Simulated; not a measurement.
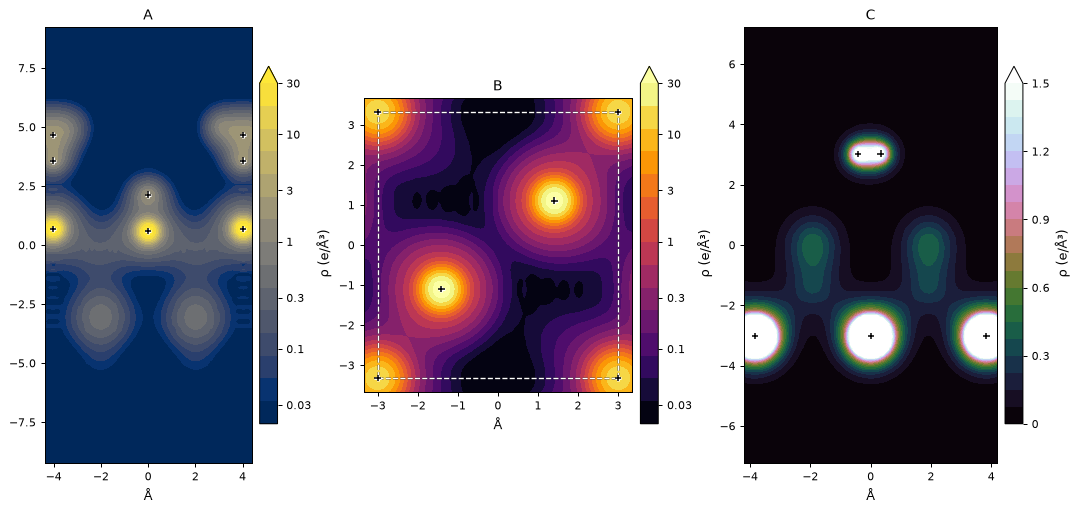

The valence pseudo-density of 3 systems, each on a plane through atoms (crosses mark nuclei in the plane).

The calculation used DFT PBE+D3(BJ), scalar-relativistic, plane waves, PAW.

System 1: SnSe₂, the (110) plane of the conventional cell. Space group P-3m1.

System 2: Ge₁₆H₁₁C (slab), the (11̄0) plane of the calculation cell, a cut from vacuum to vacuum. Spin-polarised.

```yaml
crystal:
  lattice:
    - [8.06015, 0.00000, 0.00000]
    - [-4.03007, 6.98029, 0.00000]
    - [0.00000, 0.00000, 25.54598]
  atoms:
    - { symbol: Ge, position: [0.66667, 0.33333, 0.37305] }
    - { symbol: Ge, position: [0.66667, 0.83333, 0.37305] }
    - { symbol: Ge, position: [0.16667, 0.33333, 0.37305] }
    - { symbol: Ge, position: [0.16667, 0.83333, 0.37305] }
    - { symbol: Ge, position: [0.50000, 0.50000, 0.40525] }
    - { symbol: Ge, position: [0.50000, 0.00000, 0.40525] }
    - { symbol: Ge, position: [0.00000, 0.50000, 0.40525] }
    - { symbol: Ge, position: [0.00000, 0.00000, 0.40525] }
    - { symbol: Ge, position: [0.00000, 0.50000, 0.50113] }
    - { symbol: Ge, position: [0.00252, 0.00126, 0.50142] }
    - { symbol: Ge, position: [0.49874, 0.49748, 0.50142] }
    - { symbol: Ge, position: [0.49874, 0.00126, 0.50142] }
    - { symbol: Ge, position: [0.83291, 0.66710, 0.53172] }
    - { symbol: Ge, position: [0.83290, 0.16580, 0.53172] }
    - { symbol: Ge, position: [0.33420, 0.66709, 0.53172] }
    - { symbol: Ge, position: [0.33333, 0.16667, 0.53606] }
    - { symbol: H, position: [0.66722, 0.33361, 0.31217] }
    - { symbol: H, position: [0.66667, 0.83333, 0.31194] }
    - { symbol: H, position: [0.16639, 0.33362, 0.31217] }
    - { symbol: H, position: [0.16638, 0.83278, 0.31217] }
    - { symbol: H, position: [0.83342, 0.66663, 0.59258] }
    - { symbol: H, position: [0.83337, 0.16680, 0.59258] }
    - { symbol: H, position: [0.33320, 0.66658, 0.59258] }
    - { symbol: H, position: [0.33333, 0.16667, 0.64888] }
    - { symbol: C, position: [0.33333, 0.16667, 0.69186] }
    - { symbol: H, position: [0.43008, 0.11797, 0.70607] }
    - { symbol: H, position: [0.38203, 0.31211, 0.70607] }
    - { symbol: H, position: [0.18789, 0.06992, 0.70607] }
```

System 3: Sn₂HSe₄ (slab), the (11̄0) plane of the calculation cell, a cut from vacuum to vacuum. 

> Match each panel to its system.

Panel A is system 2, Ge₁₆H₁₁C: the plane holds Ge, H and C. C–H (1.10 Å): ρ at the midpoint is about 1.9 e/Å³. Panel B is system 1, SnSe₂: the plane holds Sn and Se. Sn–Se (2.73 Å): the density is about 0.38 e/Å³ at the midpoint. Panel C is system 3, Sn₂HSe₄: the plane holds Se and H. H–H (0.75 Å): ρ is about 1.8 e/Å³ halfway.

Wall-clock times: PBE+D3(BJ) cell relaxation (3 atoms), 3.5 s on 4 threads of Intel Xeon 6975P-C (Granite Rapids); PBE+D3(BJ) single point (28 atoms), 34 s on 8 threads of Arm Neoverse V2; PBE+D3(BJ) relaxation (14 atoms), 3.9 min on 4 threads of Arm Neoverse V1. Launch command of the longest: `dft run input.yaml --threads 4 --pin off --max-ram 10240MiB --backend cpu --events-out ev --progress --plain --runs-dir out`. This isn't a like-for-like benchmark. The hosts were shared with other jobs. The program was a development build.
